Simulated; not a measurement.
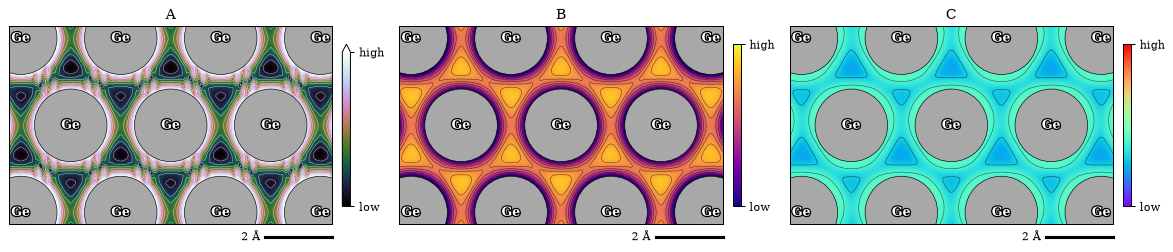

Ge: 3 fields on the (001) plane of the conventional cell, with unlabelled colour scales. Grey discs cover the atomic cores.

Space group Cmcm; a structure from a database of computed crystals, not necessarily the ambient phase; computed pressure about 4 GPa in this cell.

Computed with an electronic-structure code, Kohn-Sham DFT of a periodic cell, PBE, built-in PAW.

Match the panels to the quantities (electron localisation function, electrostatic potential energy of an electron and valence pseudo-density).

Panel A: valence pseudo-density. Panel B: electrostatic potential energy of an electron (low next to the atoms, rising into the space between them). Panel C: electron localisation function. From the grid: Ge–Ge (2.98 Å): the density is about 0.19 e/Å³ at the midpoint; the ELF is about 0.35 at the midpoint.

A run of the PBE single point behind this (2 atoms in its input) took 2.6 s (wall time) on 2 threads of Arm Neoverse V1, with a peak memory of 0.34 GiB. The host was shared with other jobs. The program was a development build.
